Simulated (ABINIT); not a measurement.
Geometry relaxation, with input and output: Ag (part 1 of 4)

Ag (P6₃/mmc, 2 atoms in the cell), computed with Kohn-Sham DFT of a periodic cell, r2SCAN, JTH PAW PBE v2.0 (ABINIT 10.8.3).

The structure derives from an entry of the Crystallography Open Database. The run did not end well.

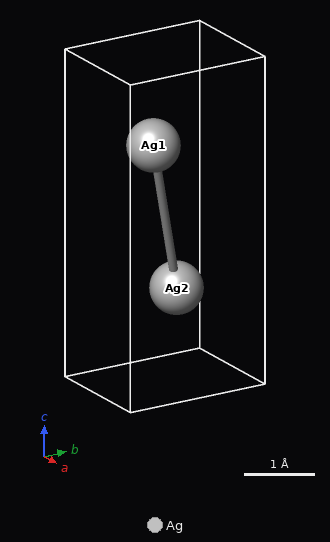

*The starting structure (ball-and-stick view of the cell of the calculation, seen slightly off an axis; atoms are numbered from 1 in the order of the input). An atom can appear more than once, as a periodic image.*

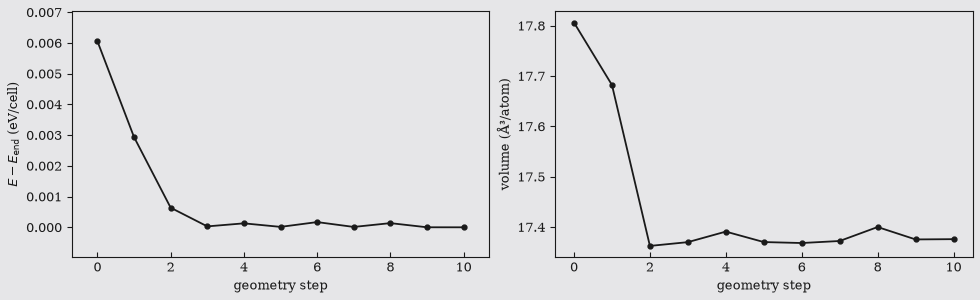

*Progress of the relaxation, step by step (steps are counted from 0).*

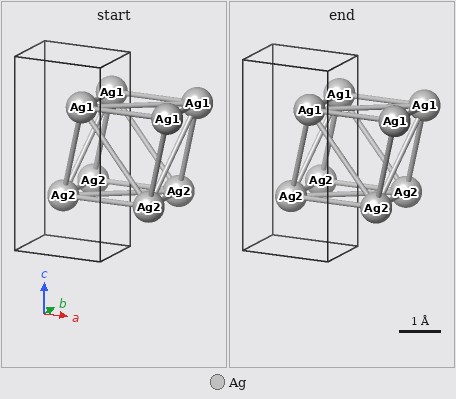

*Before (left) and after (right) the relaxation, at one scale (ball-and-stick view of the cell of the calculation, repeated 2 × 2 × 1, seen slightly off an axis).*

The run failed before the relaxation converged. The atoms keep their places relative to the cell (all moves are under 0.005 Å). Cell: a = b 2.930 → 2.919 Å (−0.4 %), c 4.790 → 4.710 Å (−1.7 %). Volume −2.4 %. Among the contacts that change: Ag1–Ag2 2.932 → 2.896 Å, Ag1–Ag1 2.930 → 2.919 Å. The space group stays P6_3/mmc (No. 194). The energy falls by 6.1 meV per cell of the calculation in 10 geometry steps. All forces vanish by symmetry, so only the cell relaxes. (Atoms are counted from 1 in the order of the input.)

The input that produced these results follows, with the program's output.

## Input file
```
# Pseudopotentials
pp_dirpath "./"
pseudos "Ag.GGA_PBE-JTH.xml"

# Structure
acell 3*1.0 Angstrom
rprim
     2.9300000000     0.0000000000     0.0000000000
    -1.4650000000     2.5374544331     0.0000000000
     0.0000000000     0.0000000000     4.7900000000
ntypat 1
znucl 47
natom 2
typat 1 1
xred
     0.6666666667     0.3333333333     0.7500000000
     0.3333333333     0.6666666667     0.2500000000
chkprim 0
chksymtnons 0
tolsym 1.0e-6

# Plane-wave basis
ecut 20.0
pawecutdg 40.0

# k points
kptopt 1
ngkpt 8 8 5
nshiftk 1
shiftk 0.0 0.0 0.0

# Exchange and correlation
ixc -497498
usekden 1
pawxcdev 0

# Bands and occupations
nband 15
occopt 3
tsmear 0.05 eV

# SCF cycle
nstep 100
tolvrs 1.0e-7

# Output
iomode 3
prtwf 0
prtden 0
prteig 0
prtebands 0

# Relaxation
ionmov 22
ntime 60
tolmxf 5.0e-5
optcell 2
dilatmx 1.08
ecutsm 0.5
```

Run as:
```bash
abinit run.abi > log 2>&1
```

## Log
```
.Version 10.8.3 of ABINIT
 Symmetries : space group P6_3/m m c (#194); Bravais hP (primitive hexag.)
================================================================================
 Values of the parameters that define the memory need of the present run
     intxc =       0    ionmov =      22      iscf =      17    lmnmax =      18
     lnmax =       6     mgfft =      40  mpssoang =       3    mqgrid =    3001
     natom =       2  nloc_mem =       2    nspden =       1   nspinor =       1
    nsppol =       1      nsym =      24    n1xccc =       1    ntypat =       1
    occopt =       3   xclevel =       2
       mpw =        1312          nfft =       29160          nkpt =          30
 PAW method is used; the additional fine FFT grid is defined by:
   mgfftf=        60    nfftf =     77760
================================================================================
================================================================================

--------------------------------------------------------------------------------
------------- Echo of variables that govern the present computation ------------
--------------------------------------------------------------------------------
 -outvars: echo values of preprocessed input variables --------
            acell      1.8897261259E+00  1.8897261259E+00  1.8897261259E+00 Bohr
              amu      1.07868200E+02
          chkprim           0
      chksymtnons           0
          dilatmx      1.08000000E+00
             ecut      2.00000000E+01 Hartree
           ecutsm      5.00000000E-01 Hartree
           ionmov          22
              ixc     -497498
         kptrlatt        8    0    0      0    8    0      0    0    5
          kptrlen      4.42951804E+01
            natom           2
            nband          15
            ngfft          27      27      40
          ngfftdg          36      36      60
             nkpt          30
            nstep         100
             nsym          24
            ntime          60
           ntypat           1
           occopt           3
          optcell           2
        pawecutdg      4.00000000E+01 Hartree
         pawxcdev           0
           prtden           0
        prtebands           0
           prteig           0
          prtkden           1
            prtwf           0
            rprim      2.9300000000E+00  0.0000000000E+00  0.0000000000E+00
                      -1.4650000000E+00  2.5374544331E+00  0.0000000000E+00
                       0.0000000000E+00  0.0000000000E+00  4.7900000000E+00
          spgroup         194
           tolsym      1.00000000E-06
           tolvrs      1.00000000E-07
           tsmear      1.83746611E-03 Hartree
            typat      1  1
          usekden           1
           useylm           1
           xangst      1.4650000000E+00  8.4581814437E-01  3.5925000000E+00
                       1.2158578251E-17  1.6916362887E+00  1.1975000000E+00
            xcart      2.7684487745E+00  1.5983646452E+00  6.7888411073E+00
                       2.2976382975E-17  3.1967292904E+00  2.2629470358E+00
             xred      6.6666666667E-01  3.3333333333E-01  7.5000000000E-01
                       3.3333333333E-01  6.6666666667E-01  2.5000000000E-01
            znucl       47.00000

================================================================================

 chkinp: Checking input parameters for consistency.

================================================================================
== DATASET  1 ==================================================================

--- !DatasetInfo
iteration_state: {dtset: 1, }
dimensions: {natom: 2, nkpt: 30, mband: 15, nsppol: 1, nspinor: 1, nspden: 1, mpw: 1312, }
cutoff_energies: {ecut:  20.0, pawecutdg:  40.0, }
electrons: {nelect:   2.20000000E+01, charge:   0.00000000E+00, occopt:   3.00000000E+00, tsmear:   1.83746611E-03, }
meta: {optdriver: 0, ionmov: 22, optcell: 2, iscf: 17, paral_kgb: 0, }
...

 Real(R)+Recip(G) space primitive vectors, cartesian coordinates (Bohr,Bohr^-1):
 R(1)=  5.5368975  0.0000000  0.0000000  G(1)=  0.1806066  0.1042732  0.0000000
 R(2)= -2.7684488  4.7950939  0.0000000  G(2)=  0.0000000  0.2085465  0.0000000
 R(3)=  0.0000000  0.0000000  9.0517881  G(3)=  0.0000000  0.0000000  0.1104754
 Unit cell volume ucvol=  2.4032447E+02 bohr^3
 Angles (23,13,12)=  9.00000000E+01  9.00000000E+01  1.20000000E+02 degrees

 Coarse grid specifications (used for wave-functions):

 getcut: wavevector=  0.0000  0.0000  0.0000  ngfft=  27  27  40
         ecut(hartree)=     23.328   => boxcut(ratio)=   2.03246

 Fine grid specifications (used for densities):

 getcut: wavevector=  0.0000  0.0000  0.0000  ngfft=  36  36  60
         ecut(hartree)=     46.656   => boxcut(ratio)=   2.11455

--- Pseudopotential description ------------------------------------------------
- pspini: atom type   1  psp file is ./Ag.GGA_PBE-JTH.xml
 Pseudopotential format is: paw10
 basis_size (lnmax)=  6 (lmn_size= 18), orbitals=   0   0   1   1   2   2
 Spheres core radius: rc_sph= 2.51516130
 Shapefunction is BESSEL type: shapef(r,l)=aa(1,l)*jl(q(1,l)*r)+aa(2,l)*jl(q(2,l)*r)
 Radius for shape functions =  2.20290272
 Compensation charge density is not taken into account in XC energy/potential

   1.77930984E+03                                ecore*ucvol(ha*bohr**3)
--------------------------------------------------------------------------------

================================================================================

=== [ionmov=22] Limited-memory Broyden-Fletcher-Goldfarb-Shanno method
================================================================================

--- Iteration: ( 1/60) Internal Cycle: (1/1)
--------------------------------------------------------------------------------

---SELF-CONSISTENT-FIELD CONVERGENCE--------------------------------------------

--- !BeginCycle
iteration_state: {dtset: 1, itime: 1, icycle: 1, }
solver: {iscf: 17, nstep: 100, nline: 4, wfoptalg: 10, }
tolerances: {tolvrs: 1.00E-07, }
...

     iter   Etot(hartree)      deltaE(h)  residm     nres2
 ETOT  1  -41.234137496671    -4.123E+01 3.305E-01 8.962E+00
 ETOT  2  -41.072053844106     1.621E-01 1.886E-03 3.353E+00
 ETOT  3  -41.062543201423     9.511E-03 7.763E-04 1.299E-01
 ETOT  4  -41.062549497266    -6.296E-06 1.571E-04 1.092E-02
 ETOT  5  -41.062520889572     2.861E-05 9.384E-05 5.860E-04
 ETOT  6  -41.062520501194     3.884E-07 6.520E-05 7.146E-07
 ETOT  7  -41.062520540193    -3.900E-08 5.940E-05 1.568E-07
 ETOT  8  -41.062520540973    -7.794E-10 5.695E-05 3.498E-08

 At SCF step    8       nres2   =  3.50E-08 < tolvrs=  1.00E-07 =>converged.

Result for kinetic energy density :

--------------------------------------------------------------------------------
 Total kinetic energy density [Ha/Bohr^3]
)     Maximum=    5.9212E-01  at reduced coord.    0.6667    0.3333    0.8333
)     Minimum=    1.2841E-03  at reduced coord.    0.3333    0.6667    0.2500
   Integrated=    2.0226E+01
--------------------------------------------------------------------------------

 Cartesian components of stress tensor (hartree/bohr^3)
  sigma(1 1)=  5.88462445E-05  sigma(3 2)=  0.00000000E+00
  sigma(2 2)=  5.88462442E-05  sigma(3 1)=  0.00000000E+00
  sigma(3 3)=  1.14833403E-04  sigma(2 1)=  0.00000000E+00

--- !ResultsGS
iteration_state: {dtset: 1, itime: 1, icycle: 1, }
comment   : Summary of ground state results
lattice_vectors:
- [  5.5368975,   0.0000000,   0.0000000, ]
- [ -2.7684488,   4.7950939,   0.0000000, ]
- [  0.0000000,   0.0000000,   9.0517881, ]
lattice_lengths: [   5.53690,    5.53690,    9.05179, ]
lattice_angles: [ 90.000,  90.000, 120.000, ] # degrees, (23, 13, 12)
lattice_volume:   2.4032447E+02
convergence: {deltae: -7.794E-10, res2:  3.498E-08, residm:  5.695E-05, diffor: null, }
etotal    :  -4.10625205E+01
entropy   :   0.00000000E+00
fermie    :   1.30319101E-01
cartesian_stress_tensor: # hartree/bohr^3
- [  5.88462445E-05,   0.00000000E+00,   0.00000000E+00, ]
- [  0.00000000E+00,   5.88462442E-05,   0.00000000E+00, ]
- [  0.00000000E+00,   0.00000000E+00,   1.14833403E-04, ]
pressure_GPa:  -2.2804E+00
xred      :
- [  6.6667E-01,   3.3333E-01,   7.5000E-01, Ag]
- [  3.3333E-01,   6.6667E-01,   2.5000E-01, Ag]
cartesian_forces: # hartree/bohr
- [  3.89047505E-28,  -4.71695032E-27,  -0.00000000E+00, ]
- [ -3.89047505E-28,   4.71695032E-27,  -0.00000000E+00, ]
force_length_stats: {min:   4.73296718E-27, max:   4.73296718E-27, mean:   4.73296718E-27, }
...

 Integrated electronic density in atomic spheres:
 ------------------------------------------------
 Atom  Sphere_radius  Integrated_density
    1        2.51516          9.79368167
    2        2.51516          9.79368167

---OUTPUT-----------------------------------------------------------------------

 Cartesian coordinates (xcart) [bohr]
  2.76844877445490E+00  1.59836464517653E+00  6.78884110732371E+00
  2.29763829745745E-17  3.19672929035306E+00  2.26294703577457E+00
 Reduced coordinates (xred)
  6.66666666666666E-01  3.33333333333333E-01  7.50000000000000E-01
  3.33333333333333E-01  6.66666666666666E-01  2.50000000000000E-01
 Cartesian forces (fcart) [Ha/bohr]; max,rms= 4.71695E-27 2.73258E-27 (free atoms)
  3.89047505303335E-28 -4.71695032018154E-27 -0.00000000000000E+00
 -3.89047505303335E-28  4.71695032018154E-27 -0.00000000000000E+00
 Gradient of E wrt nuclear positions in reduced coordinates (gred)
 -2.15411617852351E-27  2.36952779637586E-26 -0.00000000000000E+00
  2.15411617852351E-27 -2.36952779637586E-26 -0.00000000000000E+00
 Scale of Primitive Cell (acell) [bohr]
  1.88972612590778E+00  1.88972612590778E+00  1.88972612590778E+00
 Real space primitive translations (rprimd) [bohr]
  5.53689754890980E+00  0.00000000000000E+00  0.00000000000000E+00
 -2.76844877445490E+00  4.79509393552959E+00  0.00000000000000E+00
  0.00000000000000E+00  0.00000000000000E+00  9.05178814309828E+00
 Unitary Cell Volume (ucvol) [Bohr^3]=  2.40324467017626E+02
 Angles (23,13,12)= [degrees]
  9.00000000000000E+01  9.00000000000000E+01  1.19999999999887E+02
 Lengths [Bohr]
  5.53689754890980E+00  5.53689754892878E+00  9.05178814309828E+00
 Stress tensor in cartesian coordinates (strten) [Ha/bohr^3]
  5.88462445285029E-05  0.00000000000000E+00  0.00000000000000E+00
  0.00000000000000E+00  5.88462442464230E-05  0.00000000000000E+00
  0.00000000000000E+00  0.00000000000000E+00  1.14833402549135E-04
 Total energy (etotal) [Ha]= -4.10625205409727E+01

--- Iteration: ( 2/60) Internal Cycle: (1/1)
--------------------------------------------------------------------------------

---SELF-CONSISTENT-FIELD CONVERGENCE--------------------------------------------

--- !BeginCycle
iteration_state: {dtset: 1, itime: 2, icycle: 1, }
solver: {iscf: 17, nstep: 100, nline: 4, wfoptalg: 10, }
tolerances: {tolvrs: 1.00E-07, }
...

     iter   Etot(hartree)      deltaE(h)  residm     nres2
 ETOT  1  -41.062813472188    -4.106E+01 2.005E-02 1.173E-01
 ETOT  2  -41.062675870532     1.376E-04 7.514E-05 2.778E-02
 ETOT  3  -41.062633354877     4.252E-05 2.342E-05 9.267E-04
 ETOT  4  -41.062634681223    -1.326E-06 1.497E-05 1.243E-04
 ETOT  5  -41.062635228531    -5.473E-07 6.281E-06 3.247E-06
 ETOT  6  -41.062635282777    -5.425E-08 7.557E-06 4.792E-07
 ETOT  7  -41.062635282300     4.767E-10 3.883E-06 3.276E-08

 At SCF step    7       nres2   =  3.28E-08 < tolvrs=  1.00E-07 =>converged.

Result for kinetic energy density :

--------------------------------------------------------------------------------
 Total kinetic energy density [Ha/Bohr^3]
)     Maximum=    5.9221E-01  at reduced coord.    0.6667    0.3333    0.8333
)     Minimum=    1.3034E-03  at reduced coord.    0.3333    0.6667    0.2500
   Integrated=    2.0228E+01
--------------------------------------------------------------------------------

 Cartesian components of stress tensor (hartree/bohr^3)
  sigma(1 1)=  3.89864955E-05  sigma(3 2)=  0.00000000E+00
  sigma(2 2)=  3.89864953E-05  sigma(3 1)=  0.00000000E+00
  sigma(3 3)=  8.87329820E-05  sigma(2 1)=  0.00000000E+00
```

The r2SCAN cell relaxation behind this (2 atoms in its input) lasted 3.4 min of wall time on one thread of AMD EPYC 9R45 (Zen 5). The host was shared, so the time is rough.
